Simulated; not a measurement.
**NaTiS$_{2}$: single-point calculation**

- system: NaTiS$_{2}$ (R-3m, 4 atoms in the cell)
- method: DFT PBE, scalar-relativistic, plane waves, PAW, no spin polarisation

The structure derives from an entry of the Crystallography Open Database. Figures and captions count atoms from 1; the log counts them from 0 in places.

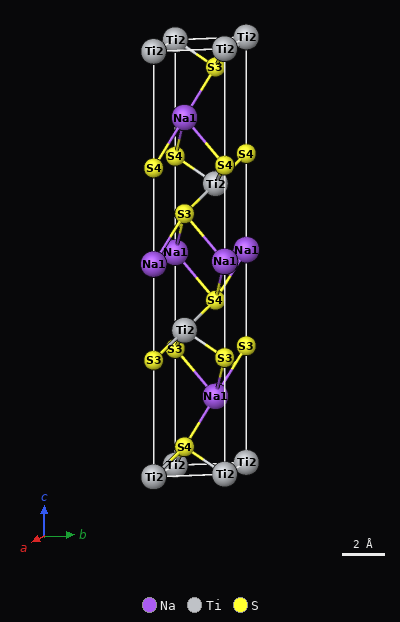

**Figure 1.** The structure (ball-and-stick view of the cell 3 times as large as that of the calculation, set on its symmetry axes, seen slightly off an axis; atoms are numbered from 1 in the order of the input).

Input
```yaml
crystal:
  lattice:
    - [1.7345, 1.0014140419, 6.86]
    - [-1.7345, 1.0014140419, 6.86]
    - [0.0, -2.0028280838, 6.86]
  atoms:
    - { symbol: Na, position: [0.5, 0.5, 0.5] }
    - { symbol: Ti, position: [0.0, 0.0, 0.0] }
    - { symbol: S, position: [0.274, 0.274, 0.274] }
    - { symbol: S, position: [0.726, 0.726, 0.726] }
basis:
  ecutwfc: 420
  fft_grid_basis: typed
kpoints:
  mp_grid: { grid: [9, 9, 9] }
hamiltonian:
  xc: pbe
scf:
  occupations: { method: gaussian, width: 0.05 }
output:
  forces: true
  stress: true
  eigenvalues: true
  bader: true
  write_density: true
  volumetric_format: npy
  elf: true
```

Launch command:
```bash
dft run input.yaml --threads 1 --pin off --max-ram 2560MiB --backend cpu --events-out ev --progress --plain --runs-dir out
```

What the program printed
```
Engine: dft, x86_64-unknown-linux-gnu
Pseudopotentials: kind: paw
Pseudopotential: Na, paw, valence charge 9, recommended cutoff 420 eV (normal), Na.paw
Pseudopotential: Ti, paw, valence charge 12, recommended cutoff 420 eV (normal), Ti.paw
Pseudopotential: S, paw, valence charge 6, recommended cutoff 420 eV (normal), S.paw
Functional definition: PBE
  parameter kappa = 0.804
  parameter beta = 0.06672455060314922
  exchange = pbe_x(kappa = kappa, mu = beta*pi^2/3)
  correlation = pbe_c(beta = beta)
Crystal: 4 atoms, lattice volume = 71.493 Å³
Basis set: ecut = 420 eV, 1403 PW (Γ), exchange–correlation on 96×96×96 points (8 copies of the dense FFT grid, shifted against one another)
Bands: 21, of which v1, the nominal top of the filled ones, is band 17 counted from 1 (16 counted from 0)
Symmetry: 12 space group operations
Space group: R-3m (ITA 166), of the structure as read, at distance tolerance 4.2e-5 Å
k-points: 85 of 729
Non-local potential: Na, projectors of the file, l = 0: 3, l = 1: 2, l = 2: 1
Non-local potential: Ti, projectors of the file, l = 0: 3, l = 1: 2, l = 2: 3, l = 3: 1
Non-local potential: S, projectors of the file, l = 0: 2, l = 1: 2, l = 2: 2
PAW form: soft (Blöchl's): semilocal exchange-correlation on the pseudo side does not see the compensation charge
PAW one-centre angular grid: Na, 110 points (default); XC on 64 Gauss nodes
PAW one-centre angular grid: Ti, 590 points (default); XC on 64 Gauss nodes
PAW one-centre angular grid: S, 110 points (default); XC on 64 Gauss nodes
Initial density: superposition of atomic densities (neutral atoms: chi_scale 0, normalization atom), corrected by the library's trained network
Initial wavefunctions: pseudopotential atomic-orbital guess
Functional: x = pbe(κ = 0.804, μ = 0.2195149727645171), c = pbe(β = 0.06672455060314922)
SCF iter   1: F=—  HF=-5794.906795 eV  |F-HF|=—  |Δ(HF+E_count)|=         —  Δρ=2.29e-3  dr2=1.02e-2  ethr=1.77e-3  ⟨swp⟩=5.6  Hψ=8867  notcnv=0
preconditioner: auto → LDOS  [metal: Δε(μ)=0.009 eV  Ē_g=7.893 eV  σ=0.050 eV  W_gap=0.10  n_scr=16 (ndim 8)  ℏωp=18.1 eV  f_vac=0.027  D(μ)=3.94/eV (n_scr^D=36)  β→1.0]
SCF iter   2: F=—  HF=-5794.904418 eV  |F-HF|=—  |Δ(HF+E_count)|=   2.38e-3  Δρ=1.59e-3  dr2=2.22e-3  ethr=3.08e-5  ⟨swp⟩=2.0  Hψ=3112  notcnv=0  defer=3
SCF iter   3: F=—  HF=-5794.903933 eV  |F-HF|=—  |Δ(HF+E_count)|=   4.86e-4  Δρ=5.47e-4  dr2=6.52e-4  ethr=6.71e-6  ⟨swp⟩=2.0  Hψ=2536  notcnv=0  defer=3
SCF iter   4: F=—  HF=-5794.903848 eV  |F-HF|=—  |Δ(HF+E_count)|=   8.44e-5  Δρ=2.93e-4  dr2=1.74e-4  ethr=1.98e-6  ⟨swp⟩=1.9  Hψ=1918  notcnv=0  defer=3
SCF iter   5: F=—  HF=-5794.903825 eV  |F-HF|=—  |Δ(HF+E_count)|=   2.34e-5  Δρ=7.61e-5  dr2=9.47e-6  ethr=5.27e-7  ⟨swp⟩=2.0  Hψ=2062  notcnv=0  defer=3
SCF iter   6: F=—  HF=-5794.903717 eV  |F-HF|=—  |Δ(HF+E_count)|=   1.08e-4  Δρ=1.95e-5  dr2=3.38e-7  ethr=2.87e-8  ⟨swp⟩=2.0  Hψ=2278  notcnv=0  defer=3
SCF iter   7: F=-5794.903717 eV  HF=-5794.903717 eV  |F-HF|=6.45e-9  |Δ(HF+E_count)|=   1.75e-8  Δρ=4.89e-6  dr2=1.42e-8  ethr=3.03e-10  ⟨swp⟩=5.6  Hψ=7276  notcnv=0
SCF 1 converged in 7 iterations: F = -5794.903717 eV  dr2 = 1.42e-8
  greatest PAW one-centre occupation: 0.999 electrons in one spin orbital (limit 2), on the Na atom at site 0 (counted from 0), in its partial waves of l = 0
SCF converged after 7 iterations
Free energy (F): -5794.903717 eV
Harris-Foulkes:  -5794.903717 eV  (|F-HF|=6.45e-9)
Internal energy: -5794.898662 eV  (E = F + TS)
E sigma→0 (E₀):  -5794.901189 eV
Entropy (-TS):   -0.005055 eV (-1.264 meV/atom)
Fermi energy:    9.116872 eV
--- Per-component energies (eV) ---
  E_band       = -382.296946
  E_kinetic    = 617.847128
  E_local      = -2705.234344  (includes V_loc(G=0)·N_el)
  E_nonlocal   = 179.260183
  E_hartree    = 1050.074659
  E_xc         = -335.718908
  E_vxc        = -353.702516  (∫ρ·V_xc dr)
  E_paw        = -2511.595218  (= ΣΔE_a)
  E_vpaw       = -220.621664  (= ΣTr[D̂ρ^β])
  E_aug_tail   = 0.000087  (compensation charges beyond the density's cutoff)
  E_ewald      = -2089.532248
  E_smearing   = -0.005055  (= −TS)
  E_closure    = 0.000000  (closes the sum)
  Σ components = -5794.903717   (vs F -5794.903717, Δ=0.00e0)
--- Forces (eV/Å), atoms counted from 1 ---
  atom   1  Na     0.00000000     0.00000000     0.00000000
  atom   2  Ti    -0.00000000     0.00000000     0.00000000
  atom   3  S      0.00000000     0.00000000    -3.31394165
  atom   4  S      0.00000000    -0.00000000     3.31394165
  max |Σ_I F_I| component: 1.31e-31 eV/Å
--- Stress (GPa, compression-positive) ---
       11.786408       0.000000       0.000000
        0.000000      11.786408      -0.000000
        0.000000      -0.000000      11.714661
  P = ⅓ Tr σ = 11.7625 GPa (117.625 kbar)
--- Band table (eV; the first three rows and the last of 85) ---
  k-point 0: bands = ["-48.5275", "-44.1223", "-24.8470", "-24.8470", "-24.7567", "-16.0325", "-16.0325", "-16.0108", "-6.0251", "-4.2123", "2.5664", "4.5940", "4.5940", "6.6033", "7.7028", "7.7028", "8.9772", "8.9772", "9.2330", "11.4545", "12.4916"]
  k-point 1: bands = ["-48.5262", "-44.1219", "-24.8637", "-24.8507", "-24.7534", "-16.0395", "-16.0341", "-16.0094", "-5.8755", "-4.1986", "2.7405", "4.2237", "4.6656", "6.7569", "6.9289", "7.2507", "9.1297", "9.4196", "9.4257", "11.6150", "11.9318"]
  k-point 2: bands = ["-48.5228", "-44.1208", "-24.9058", "-24.8599", "-24.7452", "-16.0570", "-16.0381", "-16.0060", "-5.4651", "-4.1672", "3.1968", "3.6743", "4.8414", "5.2437", "6.6125", "7.0842", "9.0225", "9.9070", "9.9496", "11.1238", "12.1349"]
  k-point 84: bands = ["-48.5262", "-44.1219", "-24.8637", "-24.8507", "-24.7534", "-16.0395", "-16.0341", "-16.0096", "-5.8322", "-4.2832", "3.2675", "4.0522", "4.6715", "5.9500", "6.7547", "7.2323", "9.1092", "9.4209", "10.3431", "11.4208", "12.2642"]
--- Bader charges: 4 sites ---
  site symbol  charge [e]  shift [e]
     0     Na      0.8332     0.0000
     1     Ti      1.6108     0.0009
     2      S     -1.2220     0.0005
     3      S     -1.2220     0.0005
  estimated error of the sums over rays = 5.8e-4 e
```

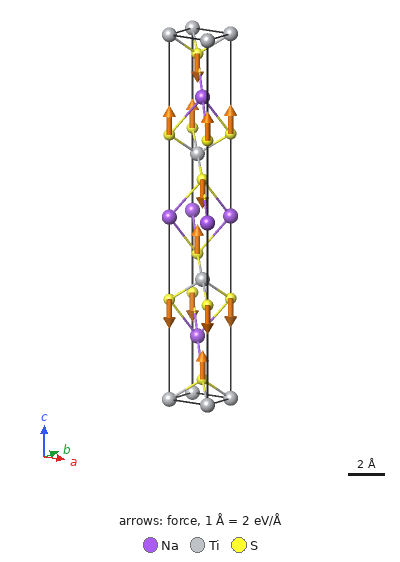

**Figure 2.** Forces on the atoms as orange arrows (ball-and-stick view of the cell 3 times as large as that of the calculation, set on its symmetry axes, seen slightly off an axis). The largest act on S3, S4 (3.31 eV/Å). Atoms are counted from 1 in the order of the input and aren't labelled in the picture. The geometry is not a stationary point of this energy.

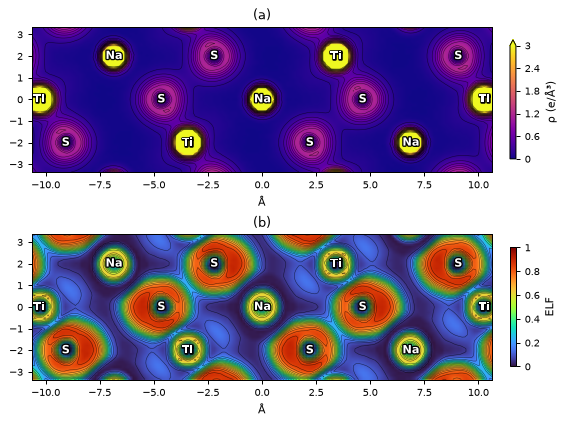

**Figure 3.** (a) valence charge density (pseudo); (b) ELF on the (110) plane of the conventional cell. Atoms in the plane: Na, Ti and S. Ti–S (2.35 Å): ρ is about 0.52 e/Å³ halfway; the ELF is about 0.45 at the midpoint; no shared pair; the contact is polar. Na–S (2.98 Å): the density is about 0.11 e/Å³ at the midpoint; the ELF is about 0.40 at the midpoint; a polar contact without a shared pair, in a metal. Away from the nuclei the density in this plane falls to 0.02 e/Å³ at its lowest. The strong features right at Na and Ti lie inside the PAW spheres (semicore, d or f shells) and say nothing about bonding. The fields are those of the smooth PAW valence density.

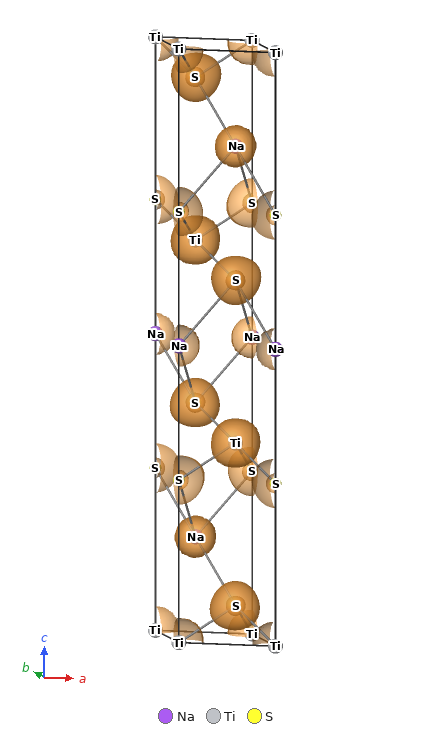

**Figure 4.** Isosurface of the valence electron density at 0.8 e/Å³ (orange), seen slightly off an axis. Sticks mark near contacts. The outline is the cell set on symmetry axes. At this value the density breaks into separate islands; it holds about 65 % of the electrons treated as valence (semicore included). It is pinched off along the Ti–S (2.35 Å) and Na–S (2.98 Å) contacts. On the grid the lowest density along these lines, outside the cores, is 0.5 e/Å³ (Ti–S, 2.35 Å) and 0.06 e/Å³ (Na–S, 2.98 Å).

Results in brief

| quantity | value |
| --- | --- |
| outcome | converged |
| space group (tolerance 0.01 Å) | R-3m (166) |
| electrons treated | 33 |
| free energy | −5794.9037 eV |
| Fermi energy | 9.117 eV |
| gap on the k-point mesh | none (metallic) |
| pressure | 11.76 GPa |
| largest force (length of the vector) | 3.314 eV/Å |
| hardware | 1 thread of AMD EPYC (Zen 5), 16 GiB of memory available, shared host |
| wall time | 18 s |
| peak memory | 0.54 GiB |

Remarks

The cell holds an odd number of electrons but the run has no spin polarisation, so it comes out as a metal. The cell is under a pressure of 11.8 GPa at this level, so it is not at its equilibrium volume.
